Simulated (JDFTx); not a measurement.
# Geometry relaxation, with input and output: BaC2 (part 3 of 4)

The same run, continued: BaC2 (I4/mmm, 3 atoms in the cell); Kohn-Sham DFT of a periodic cell, PBEsol, PseudoDojo-SR-PBEsol-0.4.1-standard, no spin polarisation (JDFTx 1.7.0 (patched build)); cutoff 1115.67 eV, 7×7×7 k-mesh, fermi-dirac of 0.05 eV. The structure derives from a Materials Project entry.

Geometry of the input (Å; fractional positions):
```
-2.2035  2.2035  3.6345
2.2035  -2.2035  3.6345
2.2035  2.2035  -3.6345
Ba 0.0000  0.0000  0.0000
C  0.4130  0.4130  0.0000
C  0.5870  0.5870  -0.0000
```

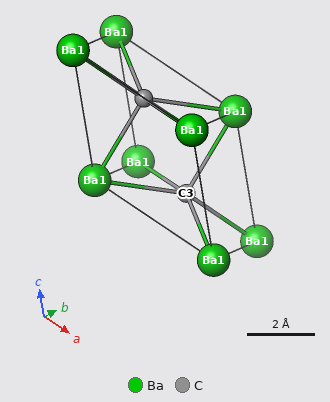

*The geometry at step 7 of the log (ball-and-stick view of the reduced cell, seen slightly off an axis; atoms are numbered from 1 in the order of the input).*

What the program printed, continued:
```
Setting wave functions to eigenvectors of Hamiltonian
# Lattice vectors:
R =
[      -4.0889       4.0889       4.0889  ]
[       4.0889      -4.0889       4.0889  ]
[      6.76531      6.76531     -6.76531  ]
unit cell volume = 452.441

# Strain tensor in Cartesian coordinates:
[   -0.0180464            0            0  ]
[            0   -0.0180464            0  ]
[            0            0   -0.0149804  ]

# Stress tensor in Cartesian coordinates [Eh/a0^3]:
[  3.49642e-06            0            0  ]
[            0  3.49642e-06            0  ]
[            0            0 -3.71924e-05  ]

# Ionic positions in lattice coordinates:
ion Ba   0.000000000000000   0.000000000000000   0.000000000000000 1
ion C   0.411947046868048   0.411947046868048   0.000000000000000 1
ion C   0.588052953131952   0.588052953131952  -0.000000000000000 1

# Forces in Cartesian coordinates:
force Ba  -0.000000000000000  -0.000000000000000  -0.000000000000000 1
force C  -0.000000000000000  -0.000000000000000  -0.003964193896093 1
force C   0.000000000000001   0.000000000000001   0.003964193896093 1

# Energy components:
   Eewald =      -30.4516887777643923
       EH =        6.2294572874884357
     Eloc =      -22.5877700682240601
      Enl =        3.0929144778455888
      Exc =      -10.7717876676521875
 Exc_core =        2.9422517658642287
       KE =       14.4047804764267084
-------------------------------------
     Etot =      -37.1418425060156778
       TS =        0.0000000032795522
-------------------------------------
        F =      -37.1418425092952305

LatticeMinimize: Iter:   9  F: -37.141842509295230  |grad|_K:  6.013e-03  alpha:  1.000e+00  linmin:  6.323e-02

#--- Lowdin population analysis ---
# oxidation-state Ba +1.618
# oxidation-state C -0.694 -0.694

-------- Electronic minimization -----------
Will mix electronic density at each iteration.
	FillingsUpdate:  mu: +0.214687245  nElectrons: 18.000000
	FillingsUpdate:  mu: +0.215514903  nElectrons: 18.000000
SCF: Cycle:  0   F: -37.141818516254915   dF: -7.531e-05   |Residual|: 2.966e-03   |deigs|: 7.073e-05
	FillingsUpdate:  mu: +0.215314925  nElectrons: 18.000000
SCF: Cycle:  1   F: -37.141822737307422   dF: -4.221e-06   |Residual|: 1.364e-03   |deigs|: 2.080e-04
	FillingsUpdate:  mu: +0.215217463  nElectrons: 18.000000
[... 5 further cycles ...]
SCF: Cycle:  7   F: -37.141823521238805   dF: -7.962e-10   |Residual|: 3.455e-06   |deigs|: 4.760e-06
	FillingsUpdate:  mu: +0.215229503  nElectrons: 18.000000
SCF: Cycle:  8   F: -37.141823521580292   dF: -3.415e-10   |Residual|: 2.426e-06   |deigs|: 5.145e-06
SCF: Converged (|Delta E|<1.000000e-09 for 2 iters).

Setting wave functions to eigenvectors of Hamiltonian
LatticeMinimize: 	Wolfe criterion not satisfied: alpha: 1  (E-E0)/|gdotd0|: 0.210243  gdotd/gdotd0: -1.40752 (taking cubic step)

-------- Electronic minimization -----------
Will mix electronic density at each iteration.
	FillingsUpdate:  mu: +0.215229503  nElectrons: 18.000000
	FillingsUpdate:  mu: +0.214747716  nElectrons: 18.000000
SCF: Cycle:  0   F: -37.141859301122111   dF: -2.581e-05   |Residual|: 1.736e-03   |deigs|: 2.178e-05
	FillingsUpdate:  mu: +0.214863671  nElectrons: 18.000000
SCF: Cycle:  1   F: -37.141860734445928   dF: -1.433e-06   |Residual|: 8.020e-04   |deigs|: 1.220e-04
	FillingsUpdate:  mu: +0.214921588  nElectrons: 18.000000
[... 5 further cycles ...]
SCF: Cycle:  7   F: -37.141861012399239   dF: -2.729e-10   |Residual|: 1.861e-06   |deigs|: 4.032e-06
	FillingsUpdate:  mu: +0.214913449  nElectrons: 18.000000
SCF: Cycle:  8   F: -37.141861012528011   dF: -1.288e-10   |Residual|: 1.528e-06   |deigs|: 1.782e-06
SCF: Converged (|Delta E|<1.000000e-09 for 2 iters).

Setting wave functions to eigenvectors of Hamiltonian
# Lattice vectors:
R =
[     -4.08397      4.08397      4.08397  ]
[      4.08397     -4.08397      4.08397  ]
[      6.77283      6.77283     -6.77283  ]
unit cell volume = 451.852

# Strain tensor in Cartesian coordinates:
[   -0.0192308            0            0  ]
[            0   -0.0192308            0  ]
[            0            0   -0.0138851  ]

# Stress tensor in Cartesian coordinates [Eh/a0^3]:
[ -8.77522e-07            0            0  ]
[            0 -8.77522e-07            0  ]
[            0            0 -8.70601e-06  ]

# Ionic positions in lattice coordinates:
ion Ba   0.000000000000000  -0.000000000000000   0.000000000000000 1
ion C   0.411810664158178   0.411810664158178   0.000000000000000 1
ion C   0.588189335841822   0.588189335841822  -0.000000000000000 1

# Forces in Cartesian coordinates:
force Ba   0.000000000000000   0.000000000000000   0.000000000000000 1
force C   0.000000000000000  -0.000000000000000   0.000934153380051 1
force C  -0.000000000000000  -0.000000000000000  -0.000934153380051 1

# Energy components:
   Eewald =      -30.4793160844879623
       EH =        6.2119094372722587
     Eloc =      -22.5382178001827320
      Enl =        3.0955763733921420
      Exc =      -10.7699160874054662
 Exc_core =        2.9422516916389365
       KE =       14.3958514608323913
-------------------------------------
     Etot =      -37.1418610089404311
       TS =        0.0000000035875813
-------------------------------------
        F =      -37.1418610125280111

LatticeMinimize: Iter:  10  F: -37.141861012528011  |grad|_K:  1.416e-03  alpha:  4.115e-01  linmin: -3.339e-04

#--- Lowdin population analysis ---
# oxidation-state Ba +1.618
# oxidation-state C -0.695 -0.695

-------- Electronic minimization -----------
Will mix electronic density at each iteration.
	FillingsUpdate:  mu: +0.214913449  nElectrons: 18.000000
	FillingsUpdate:  mu: +0.214419683  nElectrons: 18.000000
SCF: Cycle:  0   F: -37.141863413104915   dF: -2.967e-06   |Residual|: 4.572e-04   |deigs|: 4.385e-06
	FillingsUpdate:  mu: +0.214369947  nElectrons: 18.000000
SCF: Cycle:  1   F: -37.141863653453896   dF: -2.403e-07   |Residual|: 1.907e-04   |deigs|: 5.050e-05
	FillingsUpdate:  mu: +0.214338855  nElectrons: 18.000000
[... 3 further cycles ...]
SCF: Cycle:  5   F: -37.141863707214974   dF: -2.246e-10   |Residual|: 2.015e-06   |deigs|: 8.580e-07
	FillingsUpdate:  mu: +0.214345219  nElectrons: 18.000000
SCF: Cycle:  6   F: -37.141863707307905   dF: -9.293e-11   |Residual|: 1.000e-06   |deigs|: 1.887e-06
SCF: Converged (|Delta E|<1.000000e-09 for 2 iters).

Setting wave functions to eigenvectors of Hamiltonian
# Lattice vectors:
R =
[     -4.08639      4.08639      4.08639  ]
[      4.08639     -4.08639      4.08639  ]
[      6.77765      6.77765     -6.77765  ]
unit cell volume = 452.708

# Strain tensor in Cartesian coordinates:
[   -0.0186515            0            0  ]
[            0   -0.0186515            0  ]
[            0            0   -0.0131829  ]

# Stress tensor in Cartesian coordinates [Eh/a0^3]:
[  1.57023e-06            0            0  ]
[            0  1.57023e-06            0  ]
[            0            0 -2.30544e-06  ]

# Ionic positions in lattice coordinates:
ion Ba   0.000000000000000  -0.000000000000000   0.000000000000000 1
ion C   0.411846401201948   0.411846401201948   0.000000000000000 1
ion C   0.588153598798052   0.588153598798052  -0.000000000000000 1

# Forces in Cartesian coordinates:
force Ba  -0.000000000000000  -0.000000000000000  -0.000000000000000 1
force C   0.000000000000000   0.000000000000000   0.001357699700886 1
force C  -0.000000000000000  -0.000000000000000  -0.001357699700887 1

# Energy components:
   Eewald =      -30.4581379697957146
       EH =        6.2204090207192877
     Eloc =      -22.5656274435863651
      Enl =        3.0958404112302524
      Exc =      -10.7686759926674060
 Exc_core =        2.9422516822514249
       KE =       14.3920765879277681
-------------------------------------
     Etot =      -37.1418637039207482
       TS =        0.0000000033871593
-------------------------------------
        F =      -37.1418637073079054

LatticeMinimize: Iter:  11  F: -37.141863707307905  |grad|_K:  1.929e-03  alpha:  1.000e+00  linmin: -3.913e-01

#--- Lowdin population analysis ---
# oxidation-state Ba +1.618
# oxidation-state C -0.694 -0.694

-------- Electronic minimization -----------
Will mix electronic density at each iteration.
	FillingsUpdate:  mu: +0.214345219  nElectrons: 18.000000
	FillingsUpdate:  mu: +0.213435918  nElectrons: 18.000000
SCF: Cycle:  0   F: -37.141860138482919   dF: -1.035e-05   |Residual|: 9.004e-04   |deigs|: 1.475e-05
	FillingsUpdate:  mu: +0.213330699  nElectrons: 18.000000
SCF: Cycle:  1   F: -37.141861055470621   dF: -9.170e-07   |Residual|: 3.651e-04   |deigs|: 1.044e-04
	FillingsUpdate:  mu: +0.213274470  nElectrons: 18.000000
[... 3 further cycles ...]
SCF: Cycle:  5   F: -37.141861242311833   dF: -7.817e-10   |Residual|: 1.121e-05   |deigs|: 2.904e-06
	FillingsUpdate:  mu: +0.213288885  nElectrons: 18.000000
SCF: Cycle:  6   F: -37.141861242701054   dF: -3.892e-10   |Residual|: 2.171e-06   |deigs|: 1.944e-06
SCF: Converged (|Delta E|<1.000000e-09 for 2 iters).

Setting wave functions to eigenvectors of Hamiltonian
LatticeMinimize: 	Wolfe criterion not satisfied: alpha: 1  (E-E0)/|gdotd0|: 0.801788  gdotd/gdotd0: -2.5965 (taking cubic step)

-------- Electronic minimization -----------
Will mix electronic density at each iteration.
	FillingsUpdate:  mu: +0.213288885  nElectrons: 18.000000
	FillingsUpdate:  mu: +0.213947116  nElectrons: 18.000000
SCF: Cycle:  0   F: -37.141863564538298   dF: -5.442e-06   |Residual|: 6.373e-04   |deigs|: 7.700e-06
	FillingsUpdate:  mu: +0.214020663  nElectrons: 18.000000
SCF: Cycle:  1   F: -37.141864038248443   dF: -4.737e-07   |Residual|: 2.628e-04   |deigs|: 7.331e-05
	FillingsUpdate:  mu: +0.214063050  nElectrons: 18.000000
[... 3 further cycles ...]
SCF: Cycle:  5   F: -37.141864138583713   dF: -4.441e-10   |Residual|: 4.897e-06   |deigs|: 1.027e-06
	FillingsUpdate:  mu: +0.214053239  nElectrons: 18.000000
SCF: Cycle:  6   F: -37.141864138751295   dF: -1.676e-10   |Residual|: 1.422e-06   |deigs|: 1.020e-06
SCF: Converged (|Delta E|<1.000000e-09 for 2 iters).

Setting wave functions to eigenvectors of Hamiltonian
# Lattice vectors:
R =
[      -4.0875       4.0875       4.0875  ]
[       4.0875      -4.0875       4.0875  ]
[      6.78051      6.78051     -6.78051  ]
unit cell volume = 453.146

# Strain tensor in Cartesian coordinates:
[   -0.0183835            0            0  ]
[            0   -0.0183835            0  ]
[            0            0    -0.012767  ]

# Stress tensor in Cartesian coordinates [Eh/a0^3]:
[  2.73198e-06            0            0  ]
[            0  2.73198e-06            0  ]
[            0            0   1.3354e-06  ]

# Ionic positions in lattice coordinates:
ion Ba   0.000000000000000  -0.000000000000000   0.000000000000000 1
ion C   0.411868185240396   0.411868185240396   0.000000000000000 1
ion C   0.588131814759604   0.588131814759604  -0.000000000000000 1

# Forces in Cartesian coordinates:
force Ba   0.000000000000000   0.000000000000000   0.000000000000000 1
force C  -0.000000000000000   0.000000000000000   0.001585582729827 1
force C  -0.000000000000000   0.000000000000000  -0.001585582729827 1

# Energy components:
   Eewald =      -30.4473098034852043
       EH =        6.2247336056484706
     Eloc =      -22.5795691804764402
      Enl =        3.0959993979414948
      Exc =      -10.7680203208259098
 Exc_core =        2.9422516768303093
       KE =       14.3900504889016982
-------------------------------------
     Etot =      -37.1418641354655747
       TS =        0.0000000032857217
-------------------------------------
        F =      -37.1418641387512949

LatticeMinimize: Iter:  12  F: -37.141864138751295  |grad|_K:  2.255e-03  alpha:  2.769e-01  linmin:  5.594e-04

#--- Lowdin population analysis ---
# oxidation-state Ba +1.618
# oxidation-state C -0.694 -0.694

-------- Electronic minimization -----------
Will mix electronic density at each iteration.
	FillingsUpdate:  mu: +0.214053239  nElectrons: 18.000000
	FillingsUpdate:  mu: +0.212571564  nElectrons: 18.000000
SCF: Cycle:  0   F: -37.141848373229621   dF: -2.784e-05   |Residual|: 1.501e-03   |deigs|: 3.860e-05
	FillingsUpdate:  mu: +0.212406717  nElectrons: 18.000000
SCF: Cycle:  1   F: -37.141850563674673   dF: -2.190e-06   |Residual|: 6.103e-04   |deigs|: 1.646e-04
	FillingsUpdate:  mu: +0.212320119  nElectrons: 18.000000
[... 5 further cycles ...]
SCF: Cycle:  7   F: -37.141851022895167   dF: -1.121e-10   |Residual|: 2.539e-06   |deigs|: 1.019e-06
	FillingsUpdate:  mu: +0.212346248  nElectrons: 18.000000
SCF: Cycle:  8   F: -37.141851022936400   dF: -4.123e-11   |Residual|: 1.216e-06   |deigs|: 6.168e-07
SCF: Converged (|Delta E|<1.000000e-09 for 2 iters).

Setting wave functions to eigenvectors of Hamiltonian
LatticeMinimize: 	Wolfe criterion not satisfied: alpha: 1  (E-E0)/|gdotd0|: 29.9114  gdotd/gdotd0: -60.8061 (taking cubic step)

-------- Electronic minimization -----------
Will mix electronic density at each iteration.
	FillingsUpdate:  mu: +0.212346248  nElectrons: 18.000000
	FillingsUpdate:  mu: +0.213806525  nElectrons: 18.000000
SCF: Cycle:  0   F: -37.141861574903238   dF: -2.726e-05   |Residual|: 1.484e-03   |deigs|: 3.783e-05
	FillingsUpdate:  mu: +0.213969044  nElectrons: 18.000000
SCF: Cycle:  1   F: -37.141863716267025   dF: -2.141e-06   |Residual|: 6.041e-04   |deigs|: 1.631e-04
	FillingsUpdate:  mu: +0.214054946  nElectrons: 18.000000
[... 5 further cycles ...]
SCF: Cycle:  7   F: -37.141864167981623   dF: -1.142e-10   |Residual|: 2.765e-06   |deigs|: 1.057e-06
	FillingsUpdate:  mu: +0.214029001  nElectrons: 18.000000
SCF: Cycle:  8   F: -37.141864168025613   dF: -4.399e-11   |Residual|: 1.261e-06   |deigs|: 6.753e-07
SCF: Converged (|Delta E|<1.000000e-09 for 2 iters).

Setting wave functions to eigenvectors of Hamiltonian
# Lattice vectors:
R =
[      -4.0876       4.0876       4.0876  ]
[       4.0876      -4.0876       4.0876  ]
[      6.78073      6.78073     -6.78073  ]
unit cell volume = 453.183

# Strain tensor in Cartesian coordinates:
[   -0.0183596            0            0  ]
[            0   -0.0183596            0  ]
[            0            0   -0.0127346  ]

# Stress tensor in Cartesian coordinates [Eh/a0^3]:
[  2.83894e-06            0            0  ]
[            0  2.83894e-06            0  ]
[            0            0  1.53576e-06  ]

# Ionic positions in lattice coordinates:
ion Ba   0.000000000000000  -0.000000000000000   0.000000000000000 1
ion C   0.411870778884237   0.411870778884237   0.000000000000000 1
ion C   0.588129221115763   0.588129221115763  -0.000000000000000 1

# Forces in Cartesian coordinates:
force Ba  -0.000000000000000  -0.000000000000000  -0.000000000000000 1
force C  -0.000000000000001  -0.000000000000001   0.001589616132115 1
force C  -0.000000000000001  -0.000000000000001  -0.001589616132116 1

# Energy components:
   Eewald =      -30.4463394122927404
       EH =        6.2251505064331232
     Eloc =      -22.5808774465671114
      Enl =        3.0959966547426365
      Exc =      -10.7679760080587457
 Exc_core =        2.9422516766978943
       KE =       14.3899298642956115
-------------------------------------
     Etot =      -37.1418641647493359
       TS =        0.0000000032762780
-------------------------------------
        F =      -37.1418641680256130

LatticeMinimize: Iter:  13  F: -37.141864168025613  |grad|_K:  2.262e-03  alpha:  1.617e-02  linmin: -5.864e-03
LatticeMinimize: Converged (|Delta F|<1.000000e-06 for 2 iters).

#--- Lowdin population analysis ---
# oxidation-state Ba +1.618
# oxidation-state C -0.694 -0.694

Dumping 'run.eigStats' ...
	eMin: -0.765856 at state 0 ( [ +0.000000 +0.000000 +0.000000 ] spin 0 )
	HOMO: +0.185850 at state 22 ( [ +0.142857 +0.428571 -0.428571 ] spin 0 )
	mu  : +0.214029
	LUMO: +0.237765 at state 3 ( [ +0.000000 +0.000000 +0.428571 ] spin 0 )
	eMax: +0.510409 at state 20 ( [ +0.142857 +0.285714 +0.285714 ] spin 0 )
	HOMO-LUMO gap: +0.051915
	Optical gap  : +0.081979 at state 3 ( [ +0.000000 +0.000000 +0.428571 ] spin 0 )
Done!
```

Trajectory as extended XYZ (Å, eV, eV/Å), 14 frames, from step=0 to step=13:
```
3
Lattice="-2.2035 2.2035 3.6345 2.2035 -2.2035 3.6345 2.2035 2.2035 -3.6345" Properties=species:S:1:pos:R:3:forces:R:3 step=0 energy=-1010.65871
Ba    0.0000    0.0000    0.0000    0.0000   0.0000   0.0000
C     0.0000    0.0000    3.0020    0.0000   0.0000  -0.0833
C     0.0000    0.0000    4.2670    0.0000   0.0000   0.0833
3
Lattice="-2.2000 2.2000 3.6291 2.2000 -2.2000 3.6291 2.2000 2.2000 -3.6291" Properties=species:S:1:pos:R:3:forces:R:3 step=1 energy=-1010.66256
Ba    0.0000    0.0000    0.0000    0.0000   0.0000   0.0000
C     0.0000    0.0000    2.9950    0.0000   0.0000   0.1752
C     0.0000    0.0000    4.2631    0.0000   0.0000  -0.1752
3
Lattice="-2.2000 2.2000 3.6291 2.2000 -2.2000 3.6291 2.2000 2.2000 -3.6291" Properties=species:S:1:pos:R:3:forces:R:3 step=2 energy=-1010.66256
Ba    0.0000    0.0000    0.0000    0.0000   0.0000   0.0000
C     0.0000    0.0000    2.9950    0.0000   0.0000   0.1751
C     0.0000    0.0000    4.2631    0.0000   0.0000  -0.1751
3
Lattice="-2.1989 2.1989 3.6268 2.1989 -2.1989 3.6268 2.1989 2.1989 -3.6268" Properties=species:S:1:pos:R:3:forces:R:3 step=3 energy=-1010.66389
Ba    0.0000    0.0000    0.0000    0.0000   0.0000   0.0000
C     0.0000    0.0000    2.9949    0.0000   0.0000  -0.1468
C     0.0000    0.0000    4.2587    0.0000   0.0000   0.1468
3
Lattice="-2.1985 2.1985 3.6263 2.1985 -2.1985 3.6263 2.1985 2.1985 -3.6263" Properties=species:S:1:pos:R:3:forces:R:3 step=4 energy=-1010.66440
Ba    0.0000    0.0000    0.0000    0.0000   0.0000   0.0000
C     0.0000    0.0000    2.9938    0.0000   0.0000  -0.0538
C     0.0000    0.0000    4.2588    0.0000   0.0000   0.0538
3
Lattice="-2.1955 2.1955 3.6218 2.1955 -2.1955 3.6218 2.1955 2.1955 -3.6218" Properties=species:S:1:pos:R:3:forces:R:3 step=5 energy=-1010.66737
Ba    0.0000    0.0000    0.0000    0.0000   0.0000   0.0000
C     0.0000    0.0000    2.9887    0.0000   0.0000   0.0512
C     0.0000    0.0000    4.2549    0.0000   0.0000  -0.0512
3
Lattice="-2.1942 2.1942 3.6196 2.1942 -2.1942 3.6196 2.1942 2.1942 -3.6196" Properties=species:S:1:pos:R:3:forces:R:3 step=6 energy=-1010.66862
Ba    0.0000    0.0000    0.0000    0.0000   0.0000   0.0000
C     0.0000    0.0000    2.9872    0.0000   0.0000  -0.0558
C     0.0000    0.0000    4.2519    0.0000   0.0000   0.0558
3
Lattice="-2.1866 2.1866 3.6080 2.1866 -2.1866 3.6080 2.1866 2.1866 -3.6080" Properties=species:S:1:pos:R:3:forces:R:3 step=7 energy=-1010.67437
Ba    0.0000    0.0000    0.0000    0.0000   0.0000   0.0000
C     0.0000    0.0000    2.9765    0.0000   0.0000  -0.1452
C     0.0000    0.0000    4.2395    0.0000   0.0000   0.1452
3
Lattice="-2.1771 2.1771 3.5954 2.1771 -2.1771 3.5954 2.1771 2.1771 -3.5954" Properties=species:S:1:pos:R:3:forces:R:3 step=8 energy=-1010.67882
Ba    0.0000    0.0000    0.0000    0.0000   0.0000   0.0000
C     0.0000    0.0000    2.9648    0.0000   0.0000  -0.2470
C     0.0000    0.0000    4.2260    0.0000   0.0000   0.2470
3
Lattice="-2.1638 2.1638 3.5800 2.1638 -2.1638 3.5800 2.1638 2.1638 -3.5800" Properties=species:S:1:pos:R:3:forces:R:3 step=9 energy=-1010.68102
Ba    0.0000    0.0000    0.0000    0.0000   0.0000   0.0000
C     0.0000    0.0000    2.9496    0.0000   0.0000  -0.2038
C     0.0000    0.0000    4.2105    0.0000   0.0000   0.2038
3
Lattice="-2.1611 2.1611 3.5840 2.1611 -2.1611 3.5840 2.1611 2.1611 -3.5840" Properties=species:S:1:pos:R:3:forces:R:3 step=10 energy=-1010.68153
Ba    0.0000    0.0000    0.0000    0.0000   0.0000   0.0000
C     0.0000    0.0000    2.9519    0.0000   0.0000   0.0480
C     0.0000    0.0000    4.2162    0.0000   0.0000  -0.0480
3
Lattice="-2.1624 2.1624 3.5866 2.1624 -2.1624 3.5866 2.1624 2.1624 -3.5866" Properties=species:S:1:pos:R:3:forces:R:3 step=11 energy=-1010.68160
Ba    0.0000    0.0000    0.0000    0.0000   0.0000   0.0000
C     0.0000    0.0000    2.9542    0.0000   0.0000   0.0698
C     0.0000    0.0000    4.2189    0.0000   0.0000  -0.0698
3
Lattice="-2.1630 2.1630 3.5881 2.1630 -2.1630 3.5881 2.1630 2.1630 -3.5881" Properties=species:S:1:pos:R:3:forces:R:3 step=12 energy=-1010.68161
Ba    0.0000    0.0000    0.0000    0.0000   0.0000   0.0000
C     0.0000    0.0000    2.9556    0.0000   0.0000   0.0815
C     0.0000    0.0000    4.2205    0.0000   0.0000  -0.0815
3
Lattice="-2.1631 2.1631 3.5882 2.1631 -2.1631 3.5882 2.1631 2.1631 -3.5882" Properties=species:S:1:pos:R:3:forces:R:3 step=13 energy=-1010.68161
Ba    0.0000    0.0000    0.0000    0.0000   0.0000   0.0000
C     0.0000    0.0000    2.9558    0.0000   0.0000   0.0817
C     0.0000    0.0000    4.2207    0.0000   0.0000  -0.0817
```

The PBEsol cell relaxation behind this (3 atoms in its input) took 22 min (wall time) on 2 threads of Arm Neoverse V1. The command was `jdftx -c 2 -i BaC2.in -o BaC2.out`. The host was shared, so the time is rough.
